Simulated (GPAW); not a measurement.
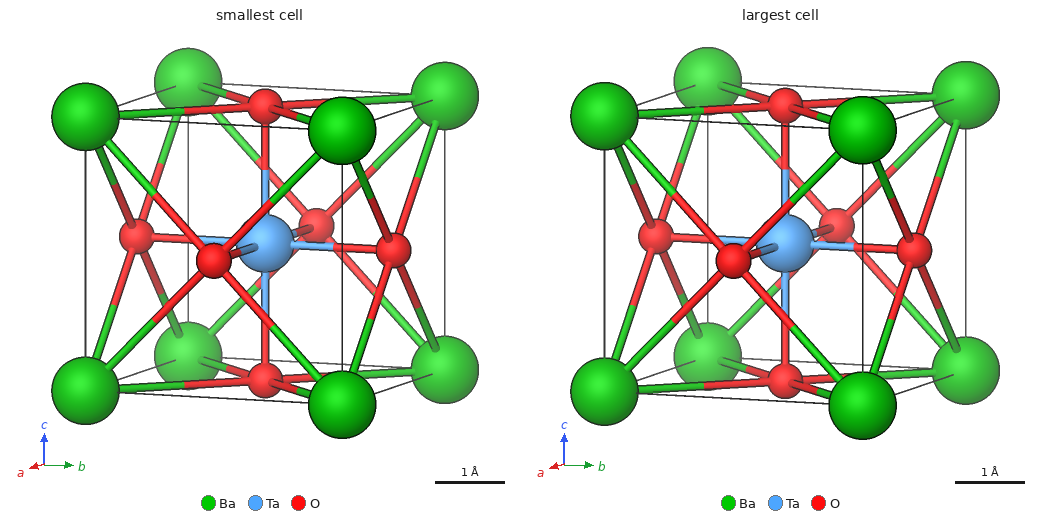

BaTaO₃, cubic perovskite, space group Pm-3m (No. 221), relaxed (cell and atoms, zero pressure) with five choices of dispersion term on top of PBEsol; the smallest and the largest of the relaxed conventional cells are drawn to one scale (sticks follow a distance rule). The start was a structure listed in the Materials Project. It needn't be the stable form of this composition.

Alike in all runs: GPAW 26.7.0; functional PBEsol; potentials PAW data sets generated in the run's folder for this functional; cutoff 800 eV; k mesh 6 × 6 × 6 on the run's cell of 5 atoms; occupations fermi-dirac, width 0.05 eV; no spin polarisation; no spin-orbit coupling. All runs are metallic.

| level | volume (Å³/atom) | a (Å) |
| --- | --- | --- |
| D4 | 13.46 | 4.068 |
| D3(BJ)-ATM | 13.36 | 4.058 |
| none | 13.56 | 4.078 |
| D3(BJ) | ? | ? |
| D3 | 13.43 | 4.065 |

What does D3(BJ) give?

Volume 13.34 Å³/atom; a 4.055 Å. That is the smallest volume of all.

Order the levels by the relaxed volume, smallest first.

D3(BJ) (13.34 Å³/atom), D3(BJ)-ATM (13.36 Å³/atom), D3 (13.43 Å³/atom), D4 (13.46 Å³/atom), none (13.56 Å³/atom). Rows within a few tenths of a per cent can't be told apart.

Caveat: later steps reuse the first step's grids; an odd number of electrons without spin polarisation forces a metal, and a magnetic or distorted state may lie lower; pairwise dispersion terms can overbind metals strongly; spin-orbit coupling is left out, which matters for Ta, if less for volumes and forces than for levels.

Run times: 5 timed runs behind this (inputs of 5 atoms) took 2.4 to 2.5 min of wall time each (median 2.4 min), on one thread of Arm Neoverse V2. For example: PBEsol cell relaxation, 2.4 min; PBEsol+D3 cell relaxation, 2.4 min; PBEsol+D3(BJ) cell relaxation, 2.4 min; PBEsol+D4 cell relaxation, 2.5 min. Each time covers all that its run computed. The hosts were shared with other jobs.
